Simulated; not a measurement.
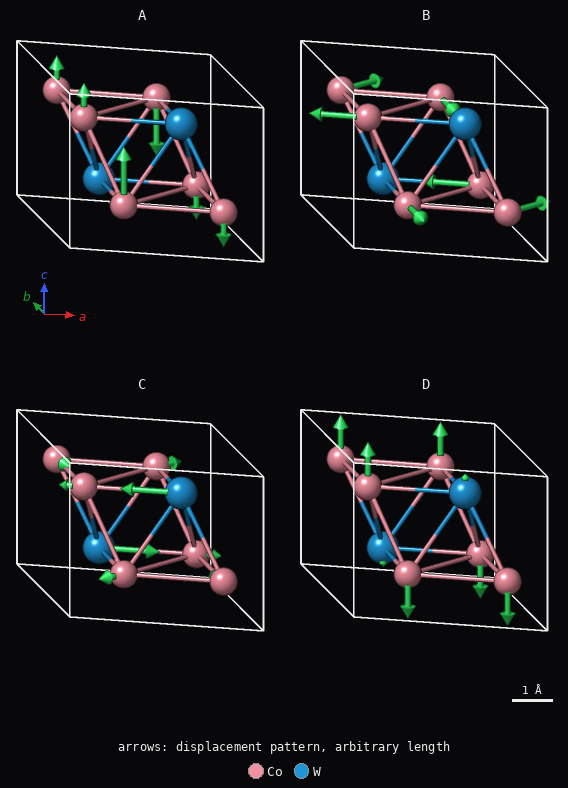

Four optical modes of solid Co₃W at the zone centre, in no order (one member of each degenerate set). The green arrows are the displacements of the atoms (eigenvector over the root of the mass), of arbitrary overall length and sign. The picture is a ball-and-stick view of the cell of the calculation, seen slightly off an axis.

All numbers below come from an electronic-structure code, DFT PBEsol, scalar-relativistic, plane waves, PAW. (plane-wave cutoff 420 eV; k-point mesh 12 × 12 × 10; occupations gaussian; smearing width 0.2 eV; collinear spin)

The frequencies depend somewhat on the k-mesh and the smearing.

**Rank the modes by frequency, softest first.**

C (111 cm⁻¹), A (218 cm⁻¹), B (268 cm⁻¹), D (308 cm⁻¹). C, E₂g: Atoms of one kind move against one another, with no net shift of any sublattice; the kinetic energy is shared as W 88 %, Co 12 %. A, E₁g: The W atoms stay at rest; all motion is along c; atoms of one kind move against one another, with no net shift of their sublattice. B, B₁u: The W atoms stay at rest; atoms of one kind move against one another, with no net shift of their sublattice. D, B₁g: All motion is along c; atoms of one kind move against one another, with no net shift of any sublattice; the kinetic energy is shared as Co 96 %, W 4 %. The crystal is metallic in this run.

Cost: the PBEsol phonon run behind this took 17 min of wall time on 4 threads of Intel Xeon Platinum 8488C (Sapphire Rapids), with a peak memory of 7.6 GiB. The command was `dft run input.yaml --threads 4 --pin off --max-ram 12288MiB --backend cpu --events-out ev --progress --plain --runs-dir out`. The host was shared, and the program was a development build.
